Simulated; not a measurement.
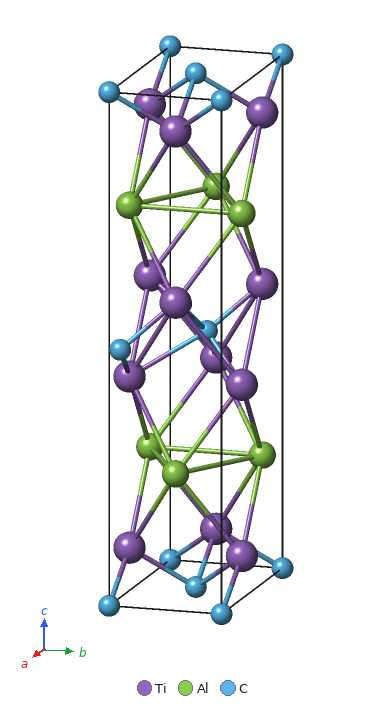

We look at a ball-and-stick model of the crystal slightly off an axis. Atoms at the boundary of the conventional unit cell (the box) are drawn once for each face, edge or corner they touch.

Unit-cell dimensions: a = 5.26 Å, b = 3.04 Å, c = 13.64 Å, α = 90.00°, β = 90.00°, γ = 90.00°.

Bonding distances used: Al–Al up to 3.30 Å, Al–Ti up to 3.30 Å, C–Ti up to 2.50 Å, Ti–Ti up to 2.94 Å (cut-off distances).

The composition is Ti2AlC.

State the lattice type.

Answer. Base-centred monoclinic.

Give the space group.

Answer. C2 (No. 5), with Ti on 4c, Ti on 4c, Al on 4c, C on 2b and C on 2a.

In how many dimensions do the bonds extend?

Answer. The bonds build a three-dimensional framework.

The structure comes from a structure listed in the Materials Project. The cell was then strained or its atoms displaced on purpose. It went into a calculation with the program.

At this level of theory the run's own cell isn't at rest (force components up to 4.5 eV/Å), so its distances can differ from those at equilibrium, the more so the softer the solid.

Run time: the PBEsol single point behind this (8 atoms in its input) took 23 s of wall time on 2 threads of AMD EPYC 9R45 (Zen 5), with a peak memory of 1.3 GiB. Launch command: `dft run input.yaml --threads 2 --pin off --max-ram 5120MiB --backend cpu --events-out ev --progress --plain --runs-dir out`. The host was shared with other jobs. The program was a development build.
